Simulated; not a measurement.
BP: several calculations on one system

### Scan

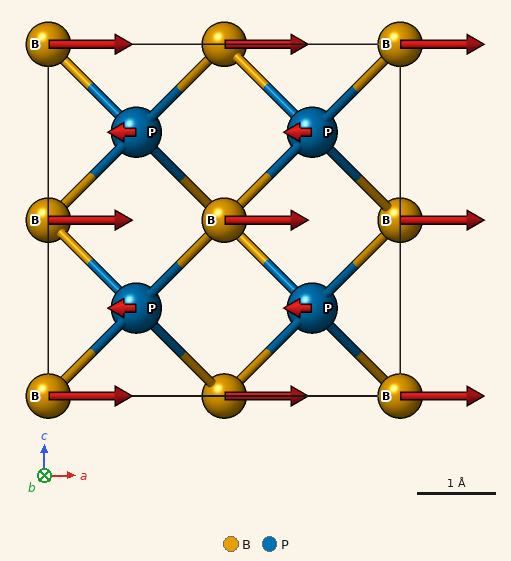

Energy scan for solid BP (F-43m), in which a normal mode at the zone centre (one arbitrary combination within a set of 3 degenerate modes) is frozen in with the cell fixed, the amplitude being the largest displacement of an atom. The picture shows the reference cell. The red arrows give the direction of positive displacement. Style: ball-and-stick. Shown: the conventional cell (4 times the calculation's cell), along the b axis. Lengths and directions refer to the drawn axes.

These are results of DFT r2SCAN, scalar-relativistic, plane waves, PAW, not measurements. Set-up: plane-wave cutoff 500 eV; k-point mesh 10 × 10 × 10; occupations gaussian; smearing width 0.05 eV; no spin polarisation. Energies (free energies at the smearing named) are counted from the relaxed crystal.

The input:
```yaml
crystal:
  lattice:
    - [0.0, 2.2682668145, 2.2682668145]
    - [2.2682668145, 0.0, 2.2682668145]
    - [2.2682668145, 2.2682668145, 0.0]
  atoms:
    - { symbol: B, position: [0.0, 0.0, 0.0] }
    - { symbol: P, position: [0.75, 0.75, 0.75] }
basis:
  ecutwfc: 500
kpoints:
  mp_grid: { grid: [10, 10, 10] }
hamiltonian:
  xc: r2scan
scf:
  occupations: { method: gaussian, width: 0.05 }
output:
  forces: true
  stress: true
  eigenvalues: true
  write_density: true
  write_potential: true
  elf: true
  volumetric_format: npy
```

Launched with:
```bash
dft run input.yaml --threads 2 --pin off --max-ram 5120MiB --backend cpu --events-out ev --progress --plain --runs-dir out
```

Q: Predict the energy profile (the amplitude: −0.120, −0.090, −0.060, −0.030, 0.000, 0.015, 0.030, 0.045, 0.060, 0.075, 0.090, 0.105, 0.120 Å).

A:
```csv
largest displacement (Å),ΔE (meV/cell)
−0.120,254.2
−0.090,144.2
−0.060,64.4
−0.030,16.1
0.000,0.0
0.015,4.0
0.030,16.1
0.045,36.3
0.060,64.4
0.075,100.4
0.090,144.2
0.105,195.6
0.120,254.2
```

Points that are alike by symmetry were computed once.

The harmonic wavenumber of the mode is 818 cm⁻¹, a stable vibration. Of the computed points the lowest is at the amplitude 0.00 Å, 0.0 meV/cell. At the ends of the scan the energy is 254.2 meV/cell (−0.12 Å) and 254.2 meV/cell (0.12 Å). The well is symmetric. At the highest point the shortest interatomic distance is 1.88 Å, against 1.96 Å in the reference. The band gap on the mesh, 1.42 eV in the reference, closes at −0.12 Å.

The computed profile (hollow markers are points alike by symmetry):

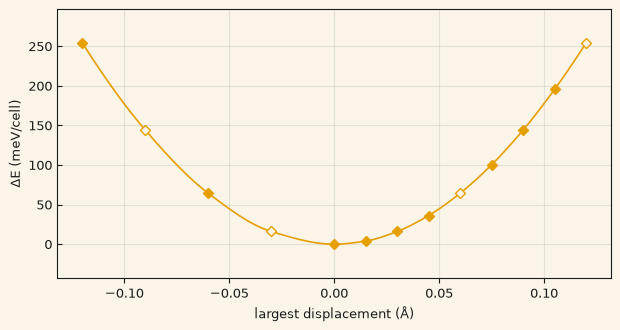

### Energy map

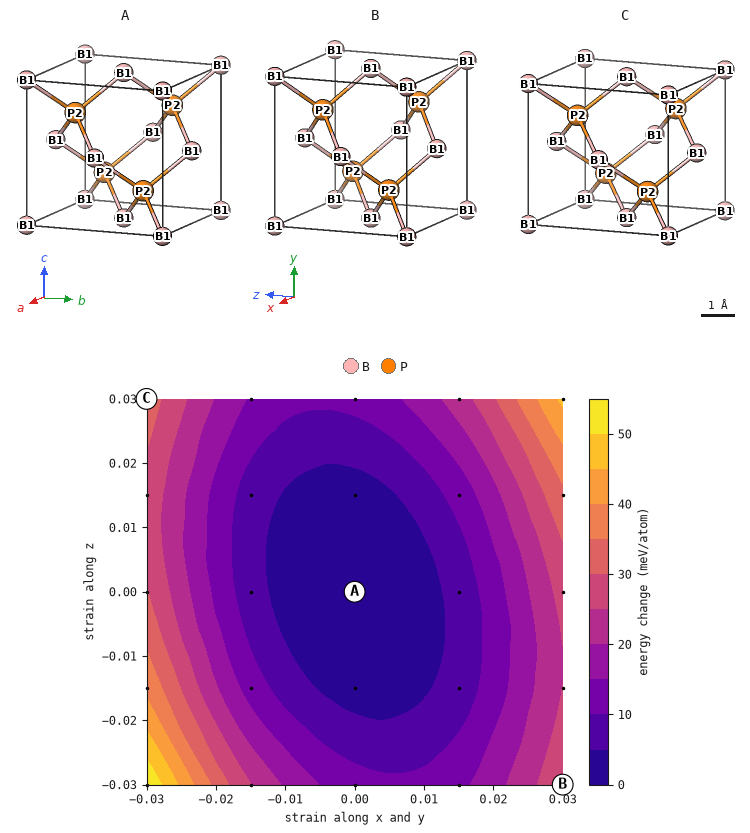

A scan of crystalline BP (F-43m): the cell is strained equally along x and y and separately along z, with the atoms kept at their fractional coordinates. x, y and z are the Cartesian axes of the input. The map is interpolated between the computed points (dots). The lettered frames are marked on it. The picture is a ball-and-stick view of the conventional cell (4 times the calculation's cell), seen slightly off an axis. Lengths and directions refer to the drawn axes.

Theory: DFT r2SCAN, scalar-relativistic, plane waves, PAW. Set-up: plane-wave cutoff 500 eV; k-point mesh 10 × 10 × 10; occupations gaussian; smearing width 0.05 eV; no spin polarisation. Energies (free energies at the smearing named) are counted from the relaxed crystal.

What does the map show?

In pairs of (strain along x and y; strain along z): the lowest computed point lies at (0.000, 0.000) (0.0 meV/atom), the highest at (−0.030, −0.030) (54.3 meV/atom). The valley is tilted: raising the in-plane strain is made harder by raising the strain along z (cross term 0.26 of the geometric mean of the two curvatures). Over the ranges scanned the energy rises more along the first axis, the in-plane strain. The pressure runs from −12.7 GPa at (0.030, 0.030) to 18.4 GPa at (−0.030, −0.030). The frames lie at A (0.000, 0.000): 0.0 meV/atom, B (0.030, −0.030): 28.9 meV/atom, C (−0.030, 0.030): 32.6 meV/atom.

The computed points:

Rows: strain along x and y; columns: strain along z; values in meV/atom.

```
        −0.030  −0.015  0.000  0.015  0.030
−0.030    54.3    38.9   30.3   28.3   32.6
−0.015    25.2    13.0    7.4    7.9   14.5
 0.000    12.1     3.0    0.0    2.9   11.6
 0.015    13.8     7.4    6.9   12.0   22.5
 0.030    28.9    25.1   26.8   33.8   46.0
```

### Vibrations

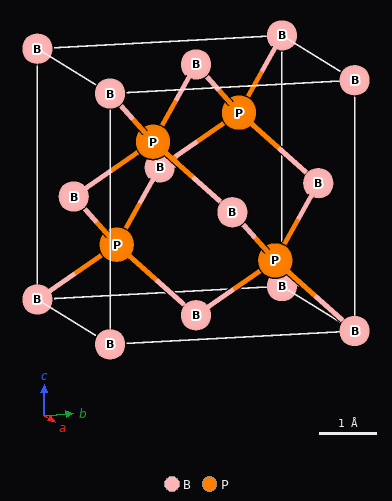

Normal modes of crystalline BP, space group F-43m (No. 216), at the zone centre. Style: ball-and-stick. Shown: the conventional cell (4 times the calculation's cell), slightly off an axis. Lengths and directions refer to the drawn axes.

All numbers below come from DFT r2SCAN, scalar-relativistic, plane waves, PAW. (plane-wave cutoff 500 eV; k-point mesh 10 × 10 × 10; occupations gaussian; smearing width 0.05 eV; no spin polarisation)

Frequencies are those without the non-analytic (LO–TO) term.

Question: List the optical modes.

Answer: The calculation's cell holds 2 atoms, so there are 3 optical modes, in 1 level. The optical modes span T₂. No level is unstable.

| level | symmetry | frequency (cm⁻¹) | activity |
| --- | --- | --- | --- |
| 1 | T₂ | 818 | infrared- and Raman-active |

The modes drawn as arrows (one member of each degenerate set):

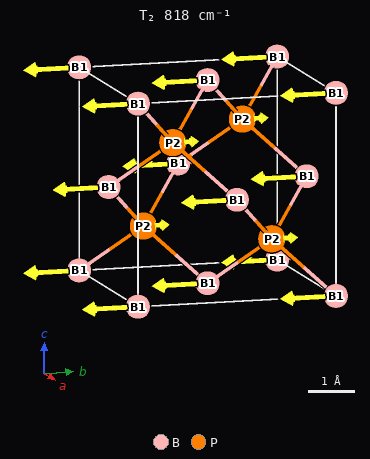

Wall time of the runs, where recorded: r2SCAN single point (33 runs, 2 atoms), 1.2 to 4.8 s each; r2SCAN phonon run, 8.9 s. They ran on 2 threads of Arm Neoverse V2. Each time covers all that its run computed. The hosts were shared with other jobs. The program was a development build.
